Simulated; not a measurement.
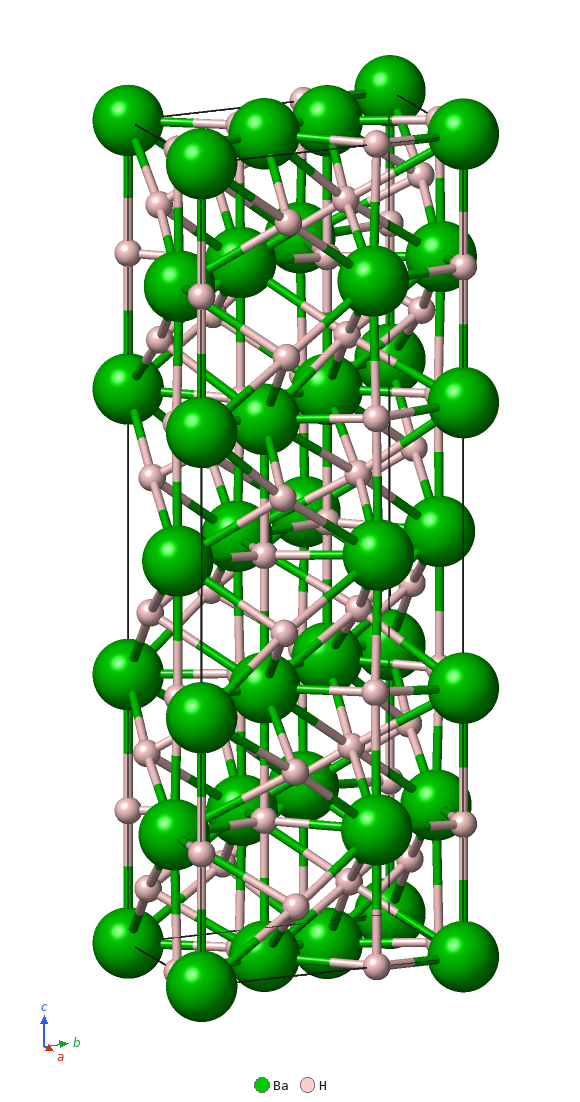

Ball-and-stick drawing of the structure, looking slightly off an axis. The wireframe shows the conventional unit cell. Cell: a = 7.686 Å, b = 7.686 Å, c = 18.089 Å, α = 90.00°, β = 90.00°, γ = 120.00°.

What structure is drawn here?

Its composition is Ba₆H₁₁. Its lattice is rhombohedral (trigonal R), its space group R32 (No. 155). Counting shared atoms by their share gives 18 Ba, 33 H, or 51 atoms. Ba takes three kinds of site: 6c with ten H at about 2.6 to 3.0 Å; 3a with eleven H at about 2.5 to 3.1 Å; 9e with ten H at about 2.6 to 3.2 Å. H takes three kinds of site: 9d with five Ba in a distorted trigonal bipyramidal arrangement at about 2.5 to 3.0 Å; 18f with six Ba in a distorted octahedral arrangement at about 2.9 to 3.2 Å; 6c with five Ba in a distorted trigonal bipyramidal arrangement at about 2.6 to 3.0 Å. The bonds build a three-dimensional framework.

Provenance: a structure listed in the Materials Project. Later steps of the study changed the cell or its atoms. The atoms were relaxed in a fixed cell with DFT PBE, scalar-relativistic, plane waves, PAW.

The PBE relaxation behind this (17 atoms in its input) took 1.8 min on 4 threads of Arm Neoverse V1, with a peak memory of 1 GiB. Command: `dft run input.yaml --threads 4 --pin off --max-ram 9216MiB --backend cpu --events-out ev --progress --plain --runs-dir out`. The host was shared with other jobs. The program was a development build.
